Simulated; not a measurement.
## Single-point calculation, with input and output: CaS

The run: single-point calculation of CaS (Fm-3m, 2 atoms in the cell). Method and program: DFT, r2SCAN, plane waves, PAW, no spin polarisation.

The structure derives from an entry of the Crystallography Open Database. The geometry comes from this level: r2SCAN.

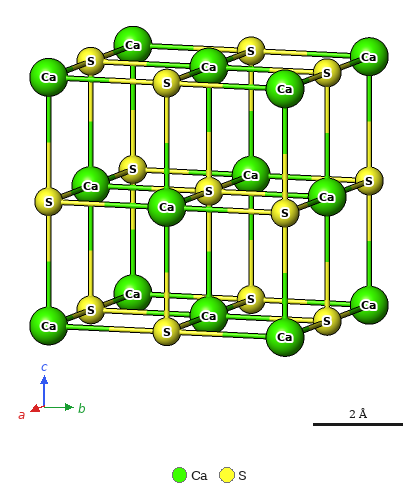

The structure as given in the input (ball-and-stick view of the cell 4 times as large as that of the calculation, set on its symmetry axes, seen slightly off an axis). Near neighbours in the crystal (not all of them lie inside the picture): Ca has 6 S at 2.85 Å; S has 6 Ca at 2.85 Å.

Summary:

- outcome: converged
- space group (tolerance 0.01 Å): Fm-3m (225)
- electrons treated: 16
- free energy: −2732.4111 eV
- Fermi energy: 5.724 eV
- gap on the k-point mesh: 2.80 eV
- pressure: 0.00 GPa
- largest force (length of the vector): under 0.001 eV/Å
- hardware: 4 threads of an x86-64 CPU, shared host
- wall time: 2.8 s (CPU time 5.3 s)
- peak memory: 0.43 GiB

Input:
```yaml
crystal:
  lattice:
    - [0.0, 2.8479357439, 2.8479357439]
    - [2.8479357439, 0.0, 2.8479357439]
    - [2.8479357439, 2.8479357439, 0.0]
  atoms:
    - { symbol: Ca, position: [0.0, 0.0, 0.0] }
    - { symbol: S, position: [0.5, 0.5, 0.5] }
kpoints:
  mp_grid: { grid: [6, 6, 6] }
hamiltonian:
  xc: r2scan
scf:
  occupations: { method: fixed }
  n_extra_bands: 4
output:
  forces: true
  stress: true
  eigenvalues: true
  write_density: true
  write_potential: true
  elf: true
  volumetric_format: npy
```

Command:
```bash
dft run input.yaml --threads 4 --pin off --max-ram 3686MiB --backend cpu --events-out ev --progress --plain --runs-dir out
```

Log:
```
scf.n_extra_bands = 4 over 8 filled bands (N_el = 16.0): the run solves 12 bands
Engine: dft, x86_64-unknown-linux-gnu
Pseudopotentials: kind: paw
Pseudopotential: Ca, paw, valence charge 10, recommended cutoff 500 eV (meta_gga), Ca.paw
Pseudopotential: S, paw, valence charge 6, recommended cutoff 500 eV (meta_gga), S.paw
Functional definition: r2SCAN
  parameter k0 = 0.174
  parameter k1 = 0.065
  parameter a1 = 4.9479
  exchange = r2scan_x(k0 = k0, k1 = k1, a1 = a1)
  correlation = r2scan_c
Crystal: 2 atoms, lattice volume = 46.198 Å³
Basis set: ecut = 500 eV, 1211 PW (Γ), exchange–correlation on 120×120×120 points (64 copies of the dense FFT grid, shifted against one another)
Bands: 12, of which v1, the nominal top of the filled ones, is band 8 counted from 1 (7 counted from 0)
Symmetry: 48 space group operations
Space group: Fm-3m (ITA 225), of the structure as read, at distance tolerance 3.6e-5 Å
k-points: 16 of 216
Non-local potential: Ca, projectors of the file, l = 0: 3, l = 1: 2, l = 2: 2
Non-local potential: S, projectors of the file, l = 0: 2, l = 1: 2, l = 2: 2
PAW form: soft (Blöchl's): semilocal exchange-correlation on the pseudo side does not see the compensation charge
PAW frozen core: Ca, regenerated for the run's functional (the file was generated under x = pbe(κ = 0.804, μ = 0.2195149727645171), c = pbe(β = 0.06672455060314922))
PAW frozen core: S, regenerated for the run's functional (the file was generated under x = pbe(κ = 0.804, μ = 0.2195149727645171), c = pbe(β = 0.06672455060314922))
PAW one-centre angular grid: Ca, 302 points (default); XC on 160 Gauss nodes
PAW one-centre angular grid: S, 302 points (default); XC on 160 Gauss nodes
Initial density: superposition of atomic densities (neutral atoms: chi_scale 0, normalization atom), corrected by the library's trained network
Initial wavefunctions: pseudopotential atomic-orbital guess
Functional: x = r2scan, c = r2scan; τ floored in thin density (d = 2e-4 eV/Å³)
SCF iter   1: F=—  HF=-2732.365692 eV  |F-HF|=—  |Δ(HF+E_count)|=         —  Δρ=5.30e-3  dr2=1.12e-2  dr2_τ=8.13e-3  ethr=1.77e-3  ⟨swp⟩=4.3  Hψ=1079  notcnv=0  defer=18
preconditioner: auto → none  [insulator: Δε(μ)=2.851 eV  Ē_g=10.098 eV  n_scr=14 (ndim 8)  ℏωp=15.5 eV  f_vac=0.000  ε∞_Penn≈3.3]
SCF iter   2: F=—  HF=-2732.410854 eV  |F-HF|=—  |Δ(HF+E_count)|=   4.52e-2  Δρ=2.18e-3  dr2=1.09e-3  dr2_τ=1.32e-4  ethr=7.01e-5  ⟨swp⟩=2.9  Hψ=508  notcnv=0  defer=24
SCF iter   3: F=—  HF=-2732.411033 eV  |F-HF|=—  |Δ(HF+E_count)|=   1.79e-4  Δρ=7.47e-4  dr2=1.45e-4  dr2_τ=1.90e-5  ethr=6.80e-6  ⟨swp⟩=3.0  Hψ=331  notcnv=0  defer=29
SCF iter   4: F=—  HF=-2732.411075 eV  |F-HF|=—  |Δ(HF+E_count)|=   4.22e-5  Δρ=1.19e-4  dr2=5.45e-6  dr2_τ=1.49e-6  ethr=9.05e-7  ⟨swp⟩=2.7  Hψ=314  notcnv=0  defer=26
SCF iter   5: F=—  HF=-2732.411075 eV  |F-HF|=—  |Δ(HF+E_count)|=   6.20e-8  Δρ=1.98e-5  dr2=5.69e-8  dr2_τ=1.76e-8  ethr=3.40e-8  ⟨swp⟩=2.0  Hψ=253  notcnv=0  defer=3
SCF iter   6: F=-2732.411075 eV  HF=-2732.411075 eV  |F-HF|=6.32e-11  |Δ(HF+E_count)|=   6.27e-8  Δρ=2.46e-6  dr2=2.12e-9  dr2_τ=1.66e-10  ethr=3.56e-10  ⟨swp⟩=8.6  Hψ=1608  notcnv=0
SCF 1 converged in 6 iterations: F = -2732.411075 eV  dr2 = 2.12e-9
  greatest PAW one-centre occupation: 0.995 electrons in one spin orbital (limit 2), on the Ca atom at site 0 (counted from 0), in its partial waves of l = 0
```

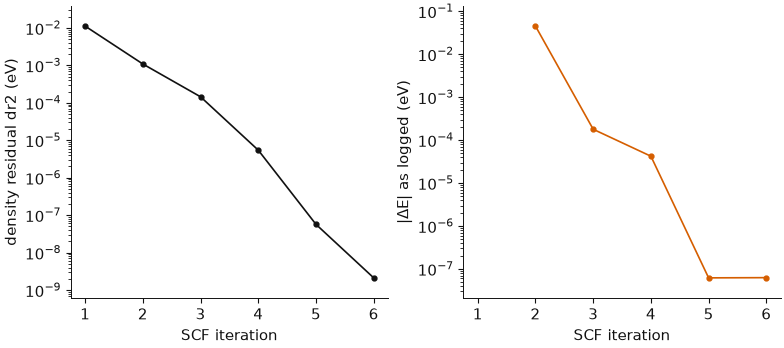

Convergence of the self-consistent field: density residual dr2 and size of the energy change against the SCF iteration. The residual falls at every step.

```
SCF converged after 6 iterations
Free energy (F): -2732.411075 eV
Harris-Foulkes:  -2732.411075 eV  (|F-HF|=6.32e-11)
Internal energy: -2732.411075 eV  (E = F + TS)
E sigma→0 (E₀):  -2732.411075 eV
Fermi energy:    5.723707 eV
--- Per-component energies (eV) ---
  E_band       = -146.418156
  E_kinetic    = 386.133834
  E_local      = -821.785898  (includes V_loc(G=0)·N_el)
  E_nonlocal   = 91.023873
  E_hartree    = 269.469072
  E_xc         = -230.162980
  E_vxc        = -290.480930  (∫ρ·V_xc dr)
  E_paw        = -1473.279788  (= ΣΔE_a)
  E_vpaw       = -66.304003  (= ΣTr[D̂ρ^β])
  E_aug_tail   = -0.000003  (compensation charges beyond the density's cutoff)
  E_vtau       = 16.056295  (kinetic-family band-sum trace: ∫τ·v_τ [+ j·A + Jᵃ·Aᵃ] dr)
  E_ewald      = -953.478753
  E_core_change = -0.330432  (= ΣΔE_core)
  E_smearing   = -0.000000  (= −TS)
  E_closure    = 0.000000  (closes the sum)
  Σ components = -2732.411075   (vs F -2732.411075, Δ=0.00e0)
--- Forces (eV/Å), atoms counted from 1 ---
  atom   1  Ca    -0.00000000     0.00000000    -0.00000000
  atom   2  S      0.00000000    -0.00000000    -0.00000000
  max |Σ_I F_I| component: 8.22e-30 eV/Å
--- Stress (GPa, compression-positive) ---
        0.000232      -0.000000      -0.000000
        0.000000       0.000232       0.000000
        0.000000      -0.000000       0.000232
  P = ⅓ Tr σ = 0.0002 GPa (0.002 kbar)
--- Band table (eV; the first three rows and the last of 16) ---
  k-point 0: bands = ["-35.0117", "-15.1084", "-15.1084", "-15.1084", "-6.0667", "5.7237", "5.7237", "5.7237", "10.3842", "10.3842", "10.3842", "10.6480"]
  k-point 1: bands = ["-35.0089", "-15.1517", "-15.1114", "-15.1114", "-5.8768", "4.7049", "5.3635", "5.3635", "10.4315", "10.7889", "10.7889", "11.7373"]
  k-point 2: bands = ["-35.0034", "-15.2361", "-15.1174", "-15.1174", "-5.4657", "3.2390", "4.8020", "4.8020", "10.8061", "11.7609", "11.7609", "13.0783"]
  k-point 15: bands = ["-34.9971", "-15.2106", "-15.1744", "-15.1646", "-5.3392", "3.6339", "4.3070", "4.3366", "9.8671", "12.2040", "12.2479", "12.8956"]
```

File rho_z.tsv:
```
# z_ang	rho[e/angstrom^3]
# format = dft-planar-average/11
# lattice	0.000000000	2.847935744	2.847935744
# lattice	2.847935744	0.000000000	2.847935744
# lattice	2.847935744	2.847935744	0.000000000
# sites	2
# site	20	0.000000000	0.000000000	0.000000000
# site	16	2.847935744	2.847935744	2.847935744
0.000000	6.094493e-1
0.134253	5.933315e-1
0.268506	5.468258e-1
0.402759	4.767132e-1
0.537012	3.958646e-1
0.671265	3.205986e-1
0.805518	2.648561e-1
0.939771	2.353493e-1
1.074024	2.305694e-1
1.208277	2.430728e-1
1.342530	2.630046e-1
1.476783	2.815322e-1
1.611036	2.934251e-1
1.745289	2.980399e-1
1.879542	2.982605e-1
2.013795	2.977866e-1
2.148048	2.982605e-1
2.282301	2.980399e-1
2.416554	2.934251e-1
2.550807	2.815322e-1
2.685060	2.630046e-1
2.819313	2.430728e-1
2.953566	2.305694e-1
3.087819	2.353493e-1
3.222071	2.648561e-1
3.356324	3.205986e-1
3.490577	3.958646e-1
3.624830	4.767132e-1
3.759083	5.468258e-1
3.893336	5.933315e-1
```

File v_z.tsv:
```
# z_ang	v_es[eV]	v_tot[eV]
# format = dft-planar-average/11
# xc	r2scan
# density_cutoff_ev	2000
# datasets	Ca=:simpson_from_first_knot:soft:shift=0	S=:simpson_from_first_knot:soft:shift=0
# lattice	0.000000000	2.847935744	2.847935744
# lattice	2.847935744	0.000000000	2.847935744
# lattice	2.847935744	2.847935744	0.000000000
# sites	2
# site	20	0.000000000	0.000000000	0.000000000
# site	16	2.847935744	2.847935744	2.847935744
0.000000	-5.320148e-1	-1.041647e1
0.134253	-3.164879e-1	-1.022300e1
0.268506	3.039427e-1	-9.611442e0
0.402759	1.250076e0	-8.590979e0
0.537012	2.396237e0	-7.294005e0
0.671265	3.577373e0	-5.924941e0
0.805518	4.615199e0	-4.734107e0
0.939771	5.324514e0	-3.950904e0
1.074024	5.545875e0	-3.701020e0
1.208277	5.271858e0	-4.066453e0
1.342530	4.695306e0	-4.940802e0
1.476783	4.104677e0	-5.866932e0
1.611036	3.680970e0	-6.540713e0
1.745289	3.445800e0	-7.012101e0
1.879542	3.340541e0	-7.296024e0
2.013795	3.311289e0	-7.379290e0
2.148048	3.340541e0	-7.296024e0
2.282301	3.445800e0	-7.012101e0
2.416554	3.680970e0	-6.540713e0
2.550807	4.104677e0	-5.866932e0
2.685060	4.695306e0	-4.940802e0
2.819313	5.271858e0	-4.066453e0
2.953566	5.545875e0	-3.701020e0
3.087819	5.324514e0	-3.950904e0
3.222071	4.615199e0	-4.734107e0
3.356324	3.577373e0	-5.924941e0
3.490577	2.396237e0	-7.294005e0
3.624830	1.250076e0	-8.590979e0
3.759083	3.039427e-1	-9.611442e0
3.893336	-3.164879e-1	-1.022300e1
```

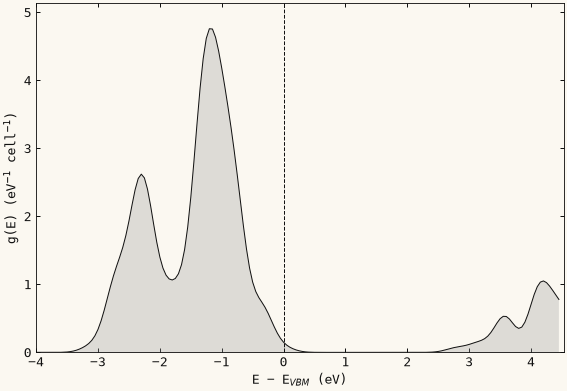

Density of states (the curve is built from the levels of the k mesh with Gaussians 0.4 eV wide, which also blur the band edges), with energies from the valence-band top. There is a gap of 2.80 eV on the k-point mesh. Small ripples come from the finite k-point mesh.

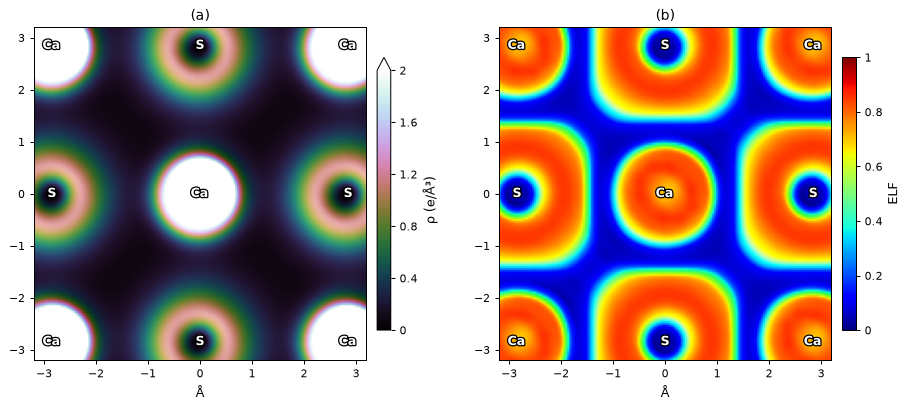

(a) valence charge density (pseudo); (b) electron localisation function on the (010) plane of the conventional cell. Atoms in the plane: Ca and S. Away from the nuclei the density in this plane falls to 0.05 e/Å³ at its lowest. The strong features right at Ca lie inside the PAW spheres (semicore, d or f shells) and say nothing about bonding. The plotted fields are those of the smooth pseudo-waves, so they aren't physical inside the PAW spheres.

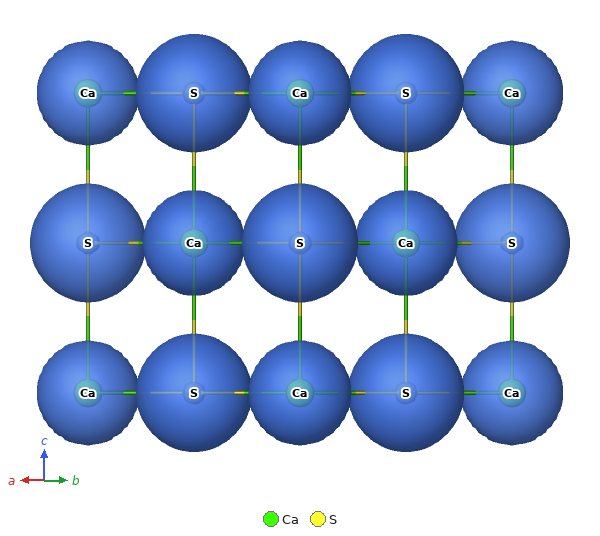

Isosurface of the valence charge density (pseudo) at 0.4 e/Å³ (blue), seen along [110]. Sticks mark near contacts. The outline is the cell set on symmetry axes. At this value the density breaks into separate islands; it holds about 70 % of the electrons treated as valence (semicore included). It is pinched off along the Ca–S (2.85 Å) contacts. On the grid the lowest density along these lines, outside the cores, is 0.17 e/Å³ (Ca–S, 2.85 Å).
